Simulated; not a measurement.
# A series of single points on AlGaN₂

System: AlGaN₂ (4 atoms in the cell).
Method: DFT r2SCAN, scalar-relativistic, plane waves, PAW, no spin polarisation.

The 8 runs differ only in the geometry, by a strain of the cell at fixed fractional positions. Against run 5, the strain is εyy = −0.01 η, εyz = η and εzz = −0.01 η. The structure derives from a Materials Project entry.

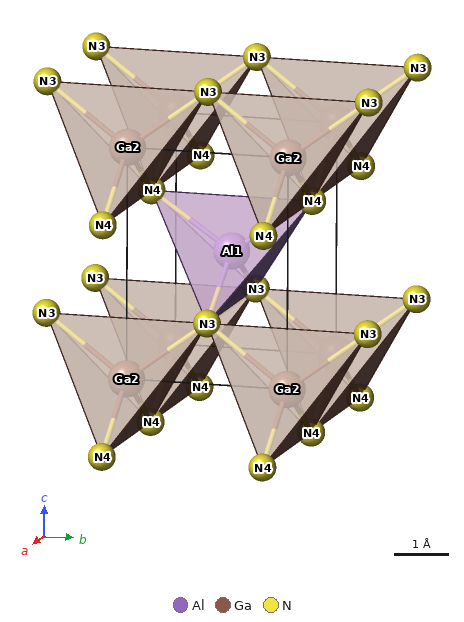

Figure 1. The structure of run 5 (polyhedral view of the cell of the calculation, set on other vectors, seen slightly off an axis; polyhedra are completed across the faces of the cell; atoms are numbered from 1 in the order of the input).

## Input of run 5
```yaml
crystal:
  lattice:
    - [3.1408770487, 0.0, 0.0]
    - [0.0, 3.1408770487, 0.0235565779]
    - [0.0, 0.0331787846, 4.42383794]
  atoms:
    - { symbol: Al, position: [0.5, 0.5, 0.5] }
    - { symbol: Ga, position: [0.0, 0.0, 0.0] }
    - { symbol: "N", position: [0.5, 0.0, 0.73826481] }
    - { symbol: "N", position: [0.0, 0.5, 0.26173519] }
basis:
  ecutwfc: 500
kpoints:
  mp_grid: { grid: [8, 8, 6] }
hamiltonian:
  xc: r2scan
scf:
  occupations: { method: cold, width: 0.2 }
output:
  forces: true
  stress: true
  eigenvalues: true
```

Command:
```bash
dft run input.yaml --threads 1 --pin off --max-ram 2560MiB --backend cpu --events-out ev --progress --plain --runs-dir out
```

Lattice vectors (Å) and fractional positions of run 5:
```
   3.140877    0.000000    0.000000
   0.000000    3.140877    0.023557
   0.000000    0.033179    4.423838
Al  0.500000  0.500000  0.500000
Ga  0.000000  0.000000  0.000000
N   0.500000 -0.000000  0.738265
N   0.000000  0.500000  0.261735
```

Run 4 differs from it as follows:
```diff
-    - [0.0, 3.1408770487, 0.0235565779]
-    - [0.0, 0.0331787846, 4.42383794]
+    - [0.0, 3.1408770487, 0.0157043852]
+    - [0.0, 0.0221191897, 4.42383794]
```

## Results, with one run withheld

```tsv
run	strain parameter η (%)	free energy per atom, from the lowest run given (meV)	pressure (GPa)	gap on the mesh (eV)
1	−2.7502	11.48	0.05	3.30
2	−1.7501	2.73	−0.27	3.34
3	−0.5000	0.00	−0.36	3.35
4	−0.2500	?	?	?
5	0.0000	1.46	−0.31	3.34
6	0.5000	4.37	−0.21	3.33
7	0.7500	6.37	−0.14	3.32
8	1.0001	8.74	−0.05	3.31
```

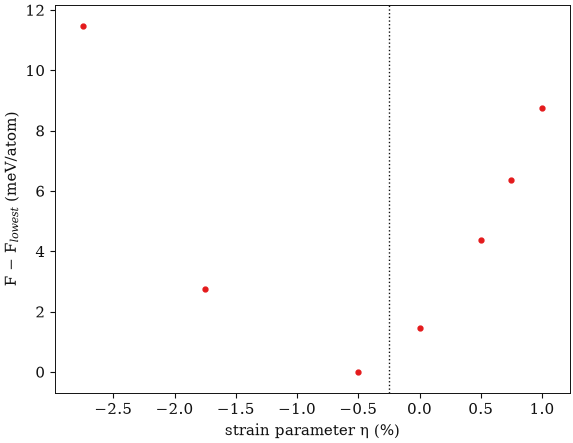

Figure 2. Free energy per atom of the runs given; the dotted line marks run 4.

Estimate the energy of run 4 from the others.

A cubic polynomial in the coordinate, fitted to the 7 runs given, misses them by under 0.01 meV per atom. With x = η + 0.3929, it reads F = 0.19014 + 2.0831 x + 2.9119 x² − 0.0014785 x³ (meV per atom). At run 4 it gives 0.55 meV per atom, and the run itself gives 0.55. The fit has its minimum at η = −0.7505 %. The gap on the mesh lies between 3.30 eV (run 1) and 3.35 eV (run 3); run 4 has 3.35 eV. These are gaps of this functional on this mesh, which can miss the band edges; they aren't the measured gap.

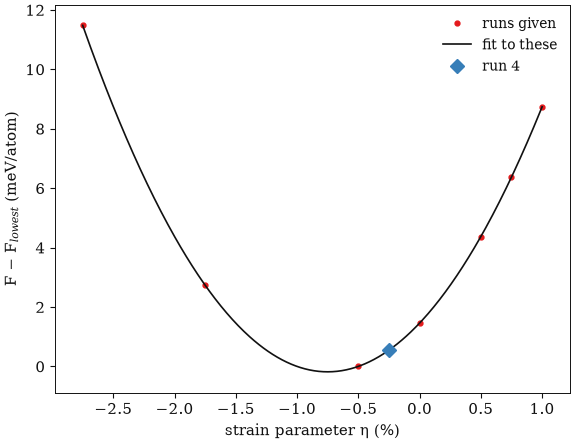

Figure 3. The fit and the withheld run.

## Output, shortened to warnings, some set-up lines, iterations and results (run 4)
```
Basis set: ecut = 500 eV, 1087 PW (Γ), exchange–correlation on 96×96×144 points (64 copies of the dense FFT grid, shifted against one another)
Symmetry: 2 space group operations
k-points: 130 of 384 (time reversal used)
Initial density: superposition of atomic densities (neutral atoms: chi_scale 0, normalization atom), corrected by the library's trained network
[...]
SCF iter   1: F=—  HF=-5104.703708 eV  |F-HF|=—  |Δ(HF+E_count)|=         —  Δρ=9.77e-3  dr2=2.44e-2  dr2_τ=2.48e-1  ethr=1.77e-3  ⟨swp⟩=5.1  Hψ=10661  notcnv=0
SCF iter   2: F=—  HF=-5104.804809 eV  |F-HF|=—  |Δ(HF+E_count)|=   1.01e-1  S|Δr|=    0.00e0  Δρ=4.40e-3  dr2=4.73e-3  dr2_τ=1.83e-4  ethr=9.40e-5  ⟨swp⟩=2.0  Hψ=5459  …
SCF iter   3: F=—  HF=-5104.804671 eV  |F-HF|=—  |Δ(HF+E_count)|=   1.38e-4  S|Δr|=    0.00e0  Δρ=2.68e-3  dr2=1.14e-3  dr2_τ=6.54e-5  ethr=1.82e-5  ⟨swp⟩=2.0  Hψ=3638  …
SCF iter   4: F=—  HF=-5104.804667 eV  |F-HF|=—  |Δ(HF+E_count)|=   3.23e-6  S|Δr|=    0.00e0  Δρ=5.89e-4  dr2=1.68e-4  dr2_τ=4.97e-5  ethr=4.38e-6  ⟨swp⟩=2.0  Hψ=3643  …
SCF iter   5: F=—  HF=-5104.804629 eV  |F-HF|=—  |Δ(HF+E_count)|=   3.86e-5  S|Δr|=    0.00e0  Δρ=1.32e-4  dr2=7.16e-6  dr2_τ=4.16e-7  ethr=6.47e-7  ⟨swp⟩=2.2  Hψ=3788  …
SCF iter   6: F=—  HF=-5104.804627 eV  |F-HF|=—  |Δ(HF+E_count)|=   1.45e-6  S|Δr|=    0.00e0  Δρ=7.87e-5  dr2=2.81e-6  dr2_τ=1.62e-7  ethr=2.75e-8  ⟨swp⟩=2.0  Hψ=3853  …
SCF iter   7: F=—  HF=-5104.804627 eV  |F-HF|=—  |Δ(HF+E_count)|=   3.09e-7  S|Δr|=    0.00e0  Δρ=3.77e-5  dr2=6.43e-7  dr2_τ=8.45e-9  ethr=1.08e-8  ⟨swp⟩=2.0  Hψ=2983  …
SCF iter   8: F=-5104.804627 eV  HF=-5104.804627 eV  |F-HF|=3.75e-8  |Δ(HF+E_count)|=   1.01e-7  S|Δr|=    0.00e0  Δρ=1.19e-5  dr2=6.52e-8  dr2_τ=1.40e-9  ethr=3.85e-10  …
SCF 1 converged in 8 iterations: F = -5104.804627 eV  dr2 = 6.52e-8
SCF converged after 8 iterations
Stability not checked: this state was not tested for a lower state beside it, because cold or Methfessel-Paxton smearing, or corrected tetrahedra, fill the levels in a way that the test cannot read (fill_not_monotonic; see scf.lower_state_search)
Free energy (F): -5104.804627 eV
Harris-Foulkes:  -5104.804627 eV  (|F-HF|=3.75e-8)
Internal energy: -5104.804627 eV  (E = F + TS)
E sigma→0 (E₀):  -5104.804627 eV
Fermi energy:    9.966558 eV
Step filling:    the computed levels leave a gap of 3.3481 eV = 16.7 smearing widths at the electron count; against every level under it full and every level over it empty, smearing changes F+E_penalty+E_count by -1.68e-34 meV and its σ→0 estimate by -1.10e-31 meV
--- Per-component energies (eV) ---
  E_band       = -12.788631
  E_kinetic    = 407.400222
  E_local      = -2469.837626  (includes V_loc(G=0)·N_el)
  E_nonlocal   = 530.687316
  E_hartree    = 1121.572820
  E_xc         = -220.549046
  E_vxc        = -262.691647  (∫ρ·V_xc dr)
  E_paw        = -2739.699933  (= ΣΔE_a)
  E_vpaw       = -475.732962  (= ΣTr[D̂ρ^β])
  E_aug_tail   = -0.000014  (compensation charges beyond the density's cutoff)
  E_vtau       = 14.245151  (kinetic-family band-sum trace: ∫τ·v_τ [+ j·A + Jᵃ·Aᵃ] dr)
  E_ewald      = -1733.606060
  E_core_change = -0.772307  (= ΣΔE_core)
  E_smearing   = 0.000000  (= −TS)
  E_closure    = -0.000000  (closes the sum)
  Σ components = -5104.804627   (vs F -5104.804627, Δ=0.00e0)
--- Forces (eV/Å), atoms counted from 1 ---
  atom   1  Al     0.00000000     0.08824625    -0.00276743
  atom   2  Ga     0.00000000     0.08186044    -0.00346528
  atom   3  N      0.00000000    -0.09872560     0.09602620
  atom   4  N      0.00000000    -0.07138857    -0.08978639
  max |Σ_I F_I| component: 7.47e-6 eV/Å
--- Stress (GPa, compression-positive) ---
       -0.361443       0.000000       0.000000
        0.000000      -0.328867      -2.138746
        0.000000      -2.138745      -0.340407
  P = ⅓ Tr σ = -0.3436 GPa (-3.436 kbar)
```

Timing: 8 timed runs behind this (r2SCAN single point; inputs of 4 atoms) took 19 to 33 s of wall time each (median 27 s), on one thread of Intel Xeon Platinum 8375C (Ice Lake). The hosts were shared with other jobs. The program was a development build.
